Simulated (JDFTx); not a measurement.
# Geometry relaxation, with input and output: KMgF$_{3}$ (part 1 of 2)

System: KMgF$_{3}$ (Pm-3m, 5 atoms in the cell).
Method: Kohn-Sham DFT of a periodic cell, LDA, PseudoDojo-SR-LDA-0.4.1-standard, no spin polarisation (JDFTx 1.7.0 (patched build)).

The structure derives from an entry of the Crystallography Open Database.

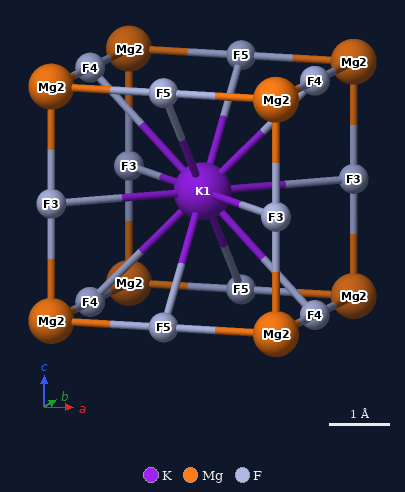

Fig. 1: The structure as given in the input (ball-and-stick view of the cell of the calculation, seen slightly off an axis; atoms are numbered from 1 in the order of the input). An atom can appear more than once, as a periodic image.

## Key numbers

| quantity | value |
| --- | --- |
| outcome | converged |
| space group (tolerance 0.01 Å) | Pm-3m (221) |
| electrons treated | 40 |
| free energy | −4358.1687 eV |
| gap on the k-point mesh | 7.51 eV |
| pressure | 0.00 GPa |
| final volume | 59.64 Å³ |
| largest force (length of the vector) at the end | under 0.001 eV/Å |
| final cell | a = 3.907 Å, b = 3.907 Å, c = 3.907 Å, α = 90.00°, β = 90.00°, γ = 90.00° |
| hardware | 2 threads of Intel Xeon (Granite Rapids), 32 GiB of memory available, shared host |

## Notes

Notes on the run: WARNING: large normalization error in atomic orbital 2s (integral: 0.983987).

## The input
```
lattice Cubic 7.5322593601
coords-type Lattice
ion K      0.5000000000     0.5000000000     0.5000000000 1
ion Mg     0.0000000000     0.0000000000     0.0000000000 1
ion F      0.0000000000     0.0000000000     0.5000000000 1
ion F      0.0000000000     0.5000000000     0.0000000000 1
ion F      0.5000000000     0.0000000000     0.0000000000 1

ion-species pseudo/K.upf
ion-species pseudo/Mg.upf
ion-species pseudo/F.upf
elec-cutoff 42 336
elec-ex-corr lda-PW
kpoint-folding 7 7 7
elec-smearing Fermi 0.0018374661
elec-n-bands 27
electronic-SCF nIterations 100 energyDiffThreshold 1e-09
electronic-minimize nIterations 30 energyDiffThreshold 1e-7
forces-output-coords Cartesian
lattice-minimize nIterations 40 energyDiffThreshold 1e-6

dump-name run.$VAR
dump End Ecomponents EigStats BandEigs Kpoints Forces Stress
```

Run as:
```bash
jdftx -c 2 -i KMgF3.in -o KMgF3.out
```

## What the program printed
```
*************** JDFTx 1.7.0 (patched build) ***************

Input parsed successfully to the following command list (including defaults):
[... the input with its defaults ...]

---------- Setting up symmetries ----------

Found 48 point-group symmetries of the bravais lattice
Found 48 space-group symmetries with basis
Applied RMS atom displacement 0 bohrs to make symmetries exact.

---------- Initializing the Grid ----------
R =
[      7.53226            0            0  ]
[            0      7.53226            0  ]
[            0            0      7.53226  ]
unit cell volume = 427.342
G =
[    0.83417          0          0  ]
[          0    0.83417          0  ]
[          0          0    0.83417  ]
Minimum fftbox size, Smin = [  64  64  64  ]
Chosen fftbox size, S = [  64  64  64  ]

---------- Initializing tighter grid for wavefunction operations ----------
R =
[      7.53226            0            0  ]
[            0      7.53226            0  ]
[            0            0      7.53226  ]
unit cell volume = 427.342
G =
[    0.83417          0          0  ]
[          0    0.83417          0  ]
[          0          0    0.83417  ]
Minimum fftbox size, Smin = [  44  44  44  ]
Chosen fftbox size, S = [  48  48  48  ]

---------- Exchange Correlation functional ----------
Initalized Slater LDA exchange.
Initalized Perdew-Wang LDA correlation.

---------- Setting up pseudopotentials ----------
Width of ionic core gaussian charges (only for fluid interactions / plotting) set to 0

Reading pseudopotential file 'pseudo/K.upf':
  'K' pseudopotential, 'SLA  PW   NOGX NOGC' functional
  Generated using ONCVPSP code by D. R. Hamann
  9 valence electrons, 3 orbitals, 6 projectors, 1001 radial grid points, with lMax = 2
    3S    l: 0   occupation:  2.0   eigenvalue: -1.292907
    3P    l: 1   occupation:  6.0   eigenvalue: -0.692317
    4S    l: 0   occupation:  1.0   eigenvalue: -0.089219
  WARNING: large normalization error in atomic orbital 2s (integral: 0.983987).
  Core radius for overlap checks: 1.56 bohrs.

Reading pseudopotential file 'pseudo/Mg.upf':
  'Mg' pseudopotential, 'SLA  PW   NOGX NOGC' functional
  Generated using ONCVPSP code by D. R. Hamann
  10 valence electrons, 3 orbitals, 4 projectors, 1001 radial grid points, with lMax = 1
    2S    l: 0   occupation:  2.0   eigenvalue: -2.914109
    2P    l: 1   occupation:  6.0   eigenvalue: -1.717148
    3S    l: 0   occupation:  2.0   eigenvalue: -0.175731
  Core radius for overlap checks: 1.50 bohrs.

Reading pseudopotential file 'pseudo/F.upf':
  'F' pseudopotential, 'SLA  PW   NOGX NOGC' functional
  Generated using ONCVPSP code by D. R. Hamann
  7 valence electrons, 2 orbitals, 5 projectors, 824 radial grid points, with lMax = 2
    2S    l: 0   occupation:  2.0   eigenvalue: -1.089583
    2P    l: 1   occupation:  5.0   eigenvalue: -0.415093
  Core radius for overlap checks: 1.56 bohrs.

Initialized 3 species with 5 total atoms.

Folded 1 k-points by 7x7x7 to 343 k-points.

---------- Setting up k-points, bands, fillings ----------
Reduced to 20 k-points under symmetry.
Computing the number of bands and number of electrons
Calculating initial fillings.
nElectrons:  40.000000   nBands: 27   nStates: 20

----- Setting up reduced wavefunction bases (one per k-point) -----
average nbasis = 5556.854 , ideal nbasis = 5555.763

---------- Setting up ewald sum ----------
Optimum gaussian width for ewald sums = 2.297949 bohr.
Real space sum over 729 unit cells with max indices [  4  4  4  ]
Reciprocal space sum over 2197 terms with max indices [  6  6  6  ]

---------- Allocating electronic variables ----------
Initializing wave functions:  linear combination of atomic orbitals
Note: number of bands (27) exceeds available atomic orbitals (22)
K pseudo-atom occupations:   s ( 2 1 )  p ( 6 )
Mg pseudo-atom occupations:   s ( 2 2 )  p ( 6 )
F pseudo-atom occupations:   s ( 2 )  p ( 5 )
	FillingsUpdate:  mu: +0.338035260  nElectrons: 40.000000
LCAOMinimize: Iter:   0  F: -159.8645100283312104  |grad|_K:  4.934e-03  alpha:  1.000e+00
	FillingsUpdate:  mu: +0.236088149  nElectrons: 40.000000
LCAOMinimize: Iter:   1  F: -159.9864815254160249  |grad|_K:  5.779e-04  alpha:  5.352e-01  linmin: -2.591e-01  cgtest:  8.262e-01
LCAOMinimize: Encountered beta<0, resetting CG.
[... 6 lines of inner loops ...]
LCAOMinimize: Iter:   4  F: -159.9878461718284370  |grad|_K:  9.798e-07  alpha:  5.561e-01  linmin:  1.543e-04  cgtest: -4.987e-04
	FillingsUpdate:  mu: +0.223844649  nElectrons: 40.000000
LCAOMinimize: Iter:   5  F: -159.9878461778118890  |grad|_K:  8.305e-08  alpha:  8.548e-01  linmin: -2.311e-04  cgtest:  2.496e-03
LCAOMinimize: Converged (|Delta F|<1.000000e-06 for 2 iters).

--------- Lattice Minimization ---------

-------- Electronic minimization -----------
Will mix electronic density at each iteration.
	FillingsUpdate:  mu: +0.223844649  nElectrons: 40.000000
	FillingsUpdate:  mu: +0.217203634  nElectrons: 40.000000
SCF: Cycle:  0   F: -160.040485220381271   dF: -5.264e-02   |Residual|: 3.984e-01   |deigs|: 1.287e-01
	FillingsUpdate:  mu: +0.138666062  nElectrons: 40.000000
SCF: Cycle:  1   F: -160.156737024730489   dF: -1.163e-01   |Residual|: 3.180e-02   |deigs|: 5.247e-02
	FillingsUpdate:  mu: +0.142473421  nElectrons: 40.000000
SCF: Cycle:  2   F: -160.157511057108223   dF: -7.740e-04   |Residual|: 1.700e-02   |deigs|: 7.094e-03
	FillingsUpdate:  mu: +0.145556804  nElectrons: 40.000000
SCF: Cycle:  3   F: -160.157662284377864   dF: -1.512e-04   |Residual|: 8.021e-03   |deigs|: 5.838e-03
	FillingsUpdate:  mu: +0.144210430  nElectrons: 40.000000
SCF: Cycle:  4   F: -160.157716874608099   dF: -5.459e-05   |Residual|: 1.793e-03   |deigs|: 2.323e-03
	FillingsUpdate:  mu: +0.144322795  nElectrons: 40.000000
SCF: Cycle:  5   F: -160.157720137435348   dF: -3.263e-06   |Residual|: 8.854e-04   |deigs|: 8.007e-04
	FillingsUpdate:  mu: +0.144464155  nElectrons: 40.000000
SCF: Cycle:  6   F: -160.157721644182857   dF: -1.507e-06   |Residual|: 3.611e-04   |deigs|: 4.216e-04
	FillingsUpdate:  mu: +0.144564870  nElectrons: 40.000000
SCF: Cycle:  7   F: -160.157722171326839   dF: -5.271e-07   |Residual|: 9.848e-05   |deigs|: 3.360e-04
	FillingsUpdate:  mu: +0.144544186  nElectrons: 40.000000
SCF: Cycle:  8   F: -160.157722357568474   dF: -1.862e-07   |Residual|: 5.598e-05   |deigs|: 2.467e-04
	FillingsUpdate:  mu: +0.144547169  nElectrons: 40.000000
SCF: Cycle:  9   F: -160.157722440238189   dF: -8.267e-08   |Residual|: 5.095e-05   |deigs|: 1.829e-04
	FillingsUpdate:  mu: +0.144554044  nElectrons: 40.000000
SCF: Cycle: 10   F: -160.157722477389228   dF: -3.715e-08   |Residual|: 3.225e-05   |deigs|: 1.568e-04
	FillingsUpdate:  mu: +0.144559505  nElectrons: 40.000000
SCF: Cycle: 11   F: -160.157722494851754   dF: -1.746e-08   |Residual|: 9.536e-06   |deigs|: 1.698e-04
	FillingsUpdate:  mu: +0.144565749  nElectrons: 40.000000
SCF: Cycle: 12   F: -160.157722500439206   dF: -5.587e-09   |Residual|: 2.256e-05   |deigs|: 1.399e-04
	FillingsUpdate:  mu: +0.144560923  nElectrons: 40.000000
SCF: Cycle: 13   F: -160.157722504150598   dF: -3.711e-09   |Residual|: 4.005e-06   |deigs|: 2.966e-04
	FillingsUpdate:  mu: +0.144560517  nElectrons: 40.000000
SCF: Cycle: 14   F: -160.157722505057592   dF: -9.070e-10   |Residual|: 7.811e-06   |deigs|: 1.433e-04
	FillingsUpdate:  mu: +0.144561978  nElectrons: 40.000000
SCF: Cycle: 15   F: -160.157722505590726   dF: -5.331e-10   |Residual|: 3.651e-06   |deigs|: 1.608e-04
SCF: Converged (|Delta E|<1.000000e-09 for 2 iters).

Setting wave functions to eigenvectors of Hamiltonian
# Lattice vectors:
R =
[      7.53226            0            0  ]
[            0      7.53226            0  ]
[            0            0      7.53226  ]
unit cell volume = 427.342

# Strain tensor in Cartesian coordinates:
[            0            0            0  ]
[            0            0            0  ]
[            0            0            0  ]

# Stress tensor in Cartesian coordinates [Eh/a0^3]:
[  0.000154275            0            0  ]
[            0  0.000154275            0  ]
[            0            0  0.000154275  ]

# Ionic positions in lattice coordinates:
ion K   0.500000000000000   0.500000000000000   0.500000000000000 1
ion Mg   0.000000000000000   0.000000000000000   0.000000000000000 1
ion F   0.000000000000000   0.000000000000000   0.500000000000000 1
ion F   0.000000000000000   0.500000000000000   0.000000000000000 1
ion F   0.500000000000000   0.000000000000000   0.000000000000000 1

# Forces in Cartesian coordinates:
force K   0.000000000000000   0.000000000000000   0.000000000000000 1
force Mg  -0.000000000000000  -0.000000000000000  -0.000000000000000 1
force F  -0.000000000000000   0.000000000000000   0.000000000000000 1
force F   0.000000000000000  -0.000000000000000  -0.000000000000000 1
force F   0.000000000000000   0.000000000000000   0.000000000000000 1

# Energy components:
   Eewald =     -100.0183353436229794
       EH =       48.9282370623639196
     Eloc =     -152.6069508642769961
      Enl =      -22.1088034961378135
      Exc =      -30.2911609020159958
 Exc_core =        3.1355873449362659
       KE =       92.8037036931628734
-------------------------------------
     Etot =     -160.1577225055907263
       TS =        0.0000000000000016
-------------------------------------
        F =     -160.1577225055907263

LatticeMinimize: Iter:   0  F: -160.157722505590726  |grad|_K:  1.516e-02

#--- Lowdin population analysis ---
# oxidation-state K +0.796
# oxidation-state Mg +1.647
# oxidation-state F -0.749 -0.749 -0.749

-------- Electronic minimization -----------
Will mix electronic density at each iteration.
	FillingsUpdate:  mu: +0.144561978  nElectrons: 40.000000
	FillingsUpdate:  mu: +0.145301013  nElectrons: 40.000000
SCF: Cycle:  0   F: -160.157941833325339   dF: -1.216e-05   |Residual|: 2.525e-03   |deigs|: 2.377e-04
	FillingsUpdate:  mu: +0.145789784  nElectrons: 40.000000
SCF: Cycle:  1   F: -160.157946082864328   dF: -4.250e-06   |Residual|: 2.502e-04   |deigs|: 3.282e-04
	FillingsUpdate:  mu: +0.145792549  nElectrons: 40.000000
SCF: Cycle:  2   F: -160.157946168593526   dF: -8.573e-08   |Residual|: 7.712e-05   |deigs|: 7.688e-05
	FillingsUpdate:  mu: +0.145784762  nElectrons: 40.000000
SCF: Cycle:  3   F: -160.157946178590606   dF: -9.997e-09   |Residual|: 5.671e-05   |deigs|: 5.028e-05
	FillingsUpdate:  mu: +0.145770231  nElectrons: 40.000000
SCF: Cycle:  4   F: -160.157946181978559   dF: -3.388e-09   |Residual|: 1.200e-05   |deigs|: 5.005e-05
	FillingsUpdate:  mu: +0.145771305  nElectrons: 40.000000
SCF: Cycle:  5   F: -160.157946182564729   dF: -5.862e-10   |Residual|: 6.191e-06   |deigs|: 4.606e-05
	FillingsUpdate:  mu: +0.145771273  nElectrons: 40.000000
SCF: Cycle:  6   F: -160.157946182705587   dF: -1.409e-10   |Residual|: 3.646e-06   |deigs|: 4.882e-05
SCF: Converged (|Delta E|<1.000000e-09 for 2 iters).

Setting wave functions to eigenvectors of Hamiltonian
LatticeMinimize: 	Wolfe criterion not satisfied: alpha: 1  (E-E0)/|gdotd0|: -0.973218  gdotd/gdotd0: 0.944872 (taking cubic step)

-------- Electronic minimization -----------
Will mix electronic density at each iteration.
	FillingsUpdate:  mu: +0.145771273  nElectrons: 40.000000
	FillingsUpdate:  mu: +0.147262707  nElectrons: 40.000000
SCF: Cycle:  0   F: -160.158339168037458   dF: -4.988e-05   |Residual|: 5.030e-03   |deigs|: 3.864e-04
	FillingsUpdate:  mu: +0.148231043  nElectrons: 40.000000
SCF: Cycle:  1   F: -160.158355642619540   dF: -1.647e-05   |Residual|: 4.904e-04   |deigs|: 6.283e-04
	FillingsUpdate:  mu: +0.148245324  nElectrons: 40.000000
SCF: Cycle:  2   F: -160.158355974143632   dF: -3.315e-07   |Residual|: 1.522e-04   |deigs|: 8.207e-05
	FillingsUpdate:  mu: +0.148231951  nElectrons: 40.000000
SCF: Cycle:  3   F: -160.158356014908463   dF: -4.076e-08   |Residual|: 1.187e-04   |deigs|: 4.808e-05
	FillingsUpdate:  mu: +0.148201364  nElectrons: 40.000000
SCF: Cycle:  4   F: -160.158356029577817   dF: -1.467e-08   |Residual|: 2.528e-05   |deigs|: 4.801e-05
	FillingsUpdate:  mu: +0.148204387  nElectrons: 40.000000
SCF: Cycle:  5   F: -160.158356032172151   dF: -2.594e-09   |Residual|: 1.315e-05   |deigs|: 3.812e-05
	FillingsUpdate:  mu: +0.148203396  nElectrons: 40.000000
SCF: Cycle:  6   F: -160.158356032840913   dF: -6.688e-10   |Residual|: 5.719e-06   |deigs|: 3.515e-05
	FillingsUpdate:  mu: +0.148201498  nElectrons: 40.000000
SCF: Cycle:  7   F: -160.158356033058624   dF: -2.177e-10   |Residual|: 1.154e-06   |deigs|: 3.621e-05
SCF: Converged (|Delta E|<1.000000e-09 for 2 iters).

Setting wave functions to eigenvectors of Hamiltonian
# Lattice vectors:
R =
[      7.50602            0            0  ]
[            0      7.50602            0  ]
[            0            0      7.50602  ]
unit cell volume = 422.892

# Strain tensor in Cartesian coordinates:
[  -0.00348341            0            0  ]
[            0  -0.00348341            0  ]
[            0            0  -0.00348341  ]

# Stress tensor in Cartesian coordinates [Eh/a0^3]:
[  0.000130217            0            0  ]
[            0  0.000130217            0  ]
[            0            0  0.000130217  ]

# Ionic positions in lattice coordinates:
ion K   0.500000000000000   0.500000000000000   0.500000000000000 1
ion Mg  -0.000000000000000   0.000000000000000   0.000000000000000 1
ion F   0.000000000000000   0.000000000000000   0.500000000000000 1
ion F   0.000000000000000   0.500000000000000   0.000000000000000 1
ion F   0.500000000000000   0.000000000000000   0.000000000000000 1

# Forces in Cartesian coordinates:
force K   0.000000000000000   0.000000000000000   0.000000000000000 1
force Mg  -0.000000000000000   0.000000000000000   0.000000000000000 1
force F  -0.000000000000000  -0.000000000000000   0.000000000000000 1
force F   0.000000000000000  -0.000000000000000  -0.000000000000000 1
force F  -0.000000000000000  -0.000000000000000  -0.000000000000000 1

# Energy components:
   Eewald =     -100.3679580042357316
       EH =       48.7357295932565293
     Eloc =     -152.0808841076781732
      Enl =      -22.1157514381897506
      Exc =      -30.3006403288537776
 Exc_core =        3.1355873516842849
       KE =       92.8355609009580149
-------------------------------------
     Etot =     -160.1583560330586238
       TS =        0.0000000000000016
-------------------------------------
        F =     -160.1583560330586238

LatticeMinimize: Iter:   1  F: -160.158356033058624  |grad|_K:  1.266e-02  alpha:  3.000e+00  linmin: -1.000e+00

#--- Lowdin population analysis ---
# oxidation-state K +0.796
# oxidation-state Mg +1.647
# oxidation-state F -0.749 -0.749 -0.749

-------- Electronic minimization -----------
Will mix electronic density at each iteration.
	FillingsUpdate:  mu: +0.148201498  nElectrons: 40.000000
	FillingsUpdate:  mu: +0.160132484  nElectrons: 40.000000
SCF: Cycle:  0   F: -160.158832081540226   dF: -2.794e-03   |Residual|: 3.767e-02   |deigs|: 3.068e-02
	FillingsUpdate:  mu: +0.167294456  nElectrons: 40.000000
SCF: Cycle:  1   F: -160.159735916993043   dF: -9.038e-04   |Residual|: 3.064e-03   |deigs|: 4.631e-03
	FillingsUpdate:  mu: +0.167403409  nElectrons: 40.000000
SCF: Cycle:  2   F: -160.159740100284040   dF: -4.183e-06   |Residual|: 1.402e-03   |deigs|: 4.386e-04
	FillingsUpdate:  mu: +0.167193215  nElectrons: 40.000000
SCF: Cycle:  3   F: -160.159741126790237   dF: -1.027e-06   |Residual|: 3.259e-04   |deigs|: 2.901e-04
	FillingsUpdate:  mu: +0.167205601  nElectrons: 40.000000
SCF: Cycle:  4   F: -160.159741312992850   dF: -1.862e-07   |Residual|: 1.964e-04   |deigs|: 1.161e-04
	FillingsUpdate:  mu: +0.167194514  nElectrons: 40.000000
SCF: Cycle:  5   F: -160.159741353328172   dF: -4.034e-08   |Residual|: 8.138e-05   |deigs|: 2.672e-05
	FillingsUpdate:  mu: +0.167172186  nElectrons: 40.000000
SCF: Cycle:  6   F: -160.159741366351227   dF: -1.302e-08   |Residual|: 2.493e-05   |deigs|: 2.886e-05
	FillingsUpdate:  mu: +0.167172738  nElectrons: 40.000000
SCF: Cycle:  7   F: -160.159741369858352   dF: -3.507e-09   |Residual|: 5.990e-06   |deigs|: 1.791e-05
	FillingsUpdate:  mu: +0.167172662  nElectrons: 40.000000
SCF: Cycle:  8   F: -160.159741371087676   dF: -1.229e-09   |Residual|: 5.921e-06   |deigs|: 1.658e-05
	FillingsUpdate:  mu: +0.167171898  nElectrons: 40.000000
SCF: Cycle:  9   F: -160.159741371567208   dF: -4.795e-10   |Residual|: 4.685e-06   |deigs|: 1.577e-05
	FillingsUpdate:  mu: +0.167170262  nElectrons: 40.000000
SCF: Cycle: 10   F: -160.159741371714603   dF: -1.474e-10   |Residual|: 4.619e-06   |deigs|: 1.609e-05
SCF: Converged (|Delta E|<1.000000e-09 for 2 iters).

Setting wave functions to eigenvectors of Hamiltonian
# Lattice vectors:
R =
[      7.37564            0            0  ]
[            0      7.37564            0  ]
[            0            0      7.37564  ]
unit cell volume = 401.235
```
